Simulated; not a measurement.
System: TiAl, space group P-6m2 (No. 187).

The given structure:
```yaml
crystal:
  lattice:
    - [2.86726, 0.00000, 0.00000]
    - [-1.43363, 2.48312, 0.00000]
    - [0.00000, 0.00000, 4.67808]
  atoms:
    - { symbol: Ti, position: [0.00000, 0.00000, 0.00000] }
    - { symbol: Al, position: [0.33333, 0.66667, 0.50000] }
```

Method: all atoms of one element of a crystal moved along a line, all else fixed, by plane-wave density functional theory with PAW datasets, free energies less that of the undisturbed cell; scalar-relativistic. Level: r2SCAN, no spin polarisation.

- wave cutoff: 500 eV
- k mesh: 18×18×10
- occupations: Gaussian
- smearing width: 0.15 eV
- k shift: (0, 0, 0) (mesh steps)
- start: as given
- moved element: Ti
- direction: (0.5774, 0.5774, 0.5774) (Cartesian unit vector)

What does the calculation give for the energy change and force along the direction (sum over moved atoms) against displacement? The displacement takes the values −0.300, −0.225, −0.150, 0.000, 0.075, 0.150, 0.225, 0.300 Å.

The energy rises on both sides of the starting structure, which is therefore the lowest of these points. The energy change is 0.1886 eV/cell at displacement −0.300 Å and 0.1688 eV/cell at 0.300 Å; the lowest computed point is at displacement 0.000 Å (0.0000 eV/cell). The force along the direction (sum over moved atoms) falls from 1.33 eV/Å at displacement −0.300 Å to −1.13 eV/Å at 0.300 Å, and changes sign near 0.00 Å. The harmonic force constant k (E = k x²/2 near the start) is 3.85 eV/Å².

```
displacement (Å)  energy change (eV/cell)  force along the direction (sum over moved atoms) (eV/Å)
          -0.300                   0.1886                                                     1.33
          -0.225                   0.1032                                                     0.95
          -0.150                   0.0448                                                     0.61
           0.000                   0.0000                                                     0.00
           0.075                   0.0107                                                    -0.28
           0.150                   0.0424                                                    -0.56
           0.225                   0.0951                                                    -0.84
           0.300                   0.1688                                                    -1.13
```

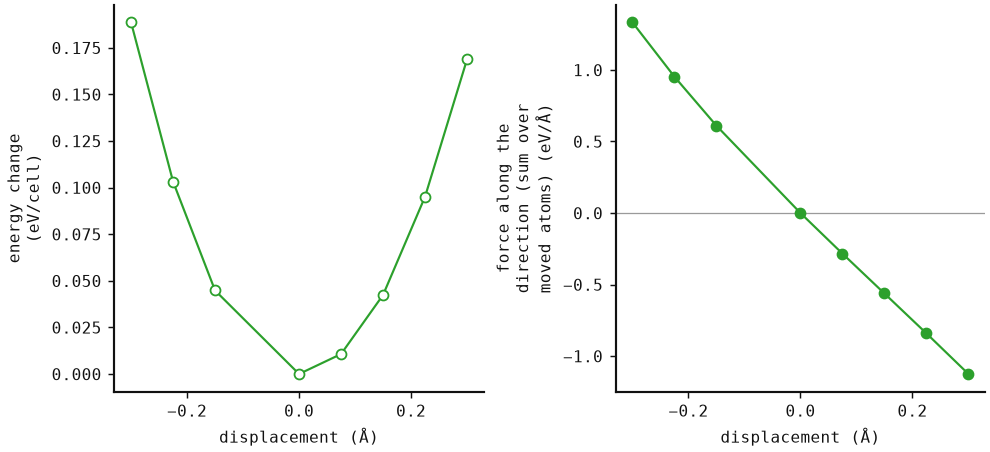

Caveats: reference crystal is not relaxed.

Timing: 8 of the runs behind this (r2SCAN single point; inputs of 2 atoms) took 41 to 72 s of wall time each (median 54 s), on one thread of Intel Xeon 6975P-C (Granite Rapids) or Intel Xeon at 2.5 GHz (Skylake/Cascade Lake). Launch command: `dft run input.yaml --threads 1 --pin off --max-ram 2560MiB --backend cpu --events-out ev --progress --plain --runs-dir out`. The hosts were shared, and the program was a development build.
